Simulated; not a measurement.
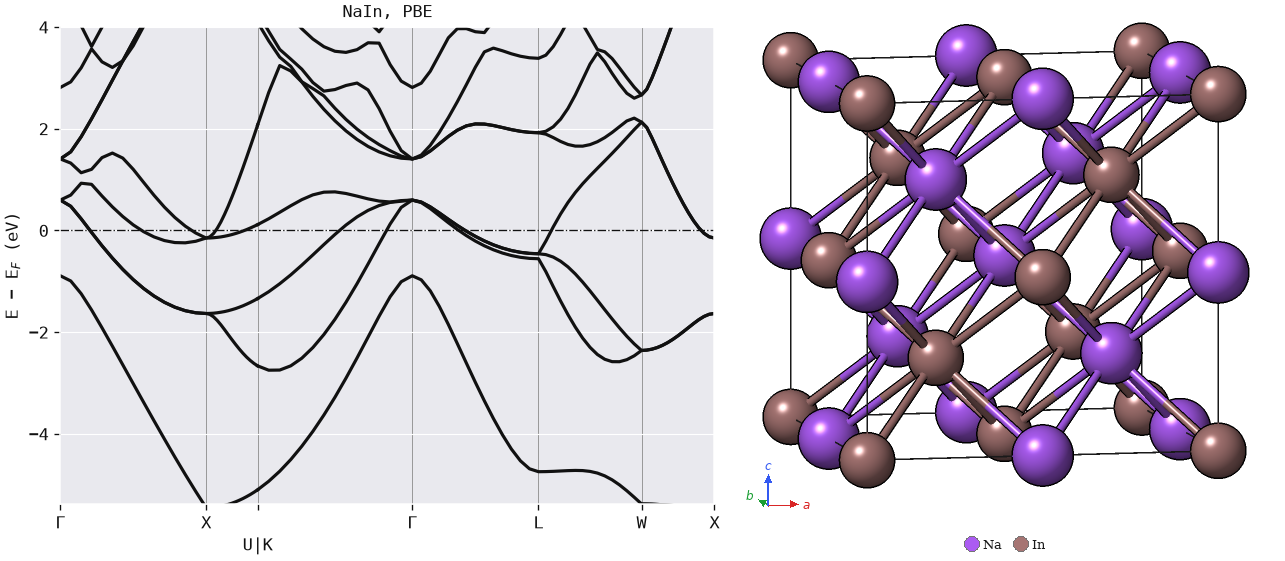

Band structure, beside the structure. Energies are counted from the Fermi level.

System: NaIn, space group Fd-3m (No. 227), 4 atoms in the cell.

Level of theory: DFT PBE, scalar-relativistic, plane waves, PAW, no spin polarisation, 10×10×10 k mesh, 420 eV cutoff.

### Is there a gap at the Fermi level?

A metal: 4 bands cross the Fermi level along this path.

### On which lines of the path do bands cross the Fermi level?

Bands cross the Fermi level on every line of the path.

### Which levels at W lie nearest to the Fermi level?

At W the nearest levels lie 2.36 eV below and 2.13 eV above the Fermi level.

The PBE single point behind this (4 atoms in its input) took 51 s of wall time on one thread of Intel Xeon Platinum 8488C (Sapphire Rapids). The host was shared, so the time is rough. The program was a development build.
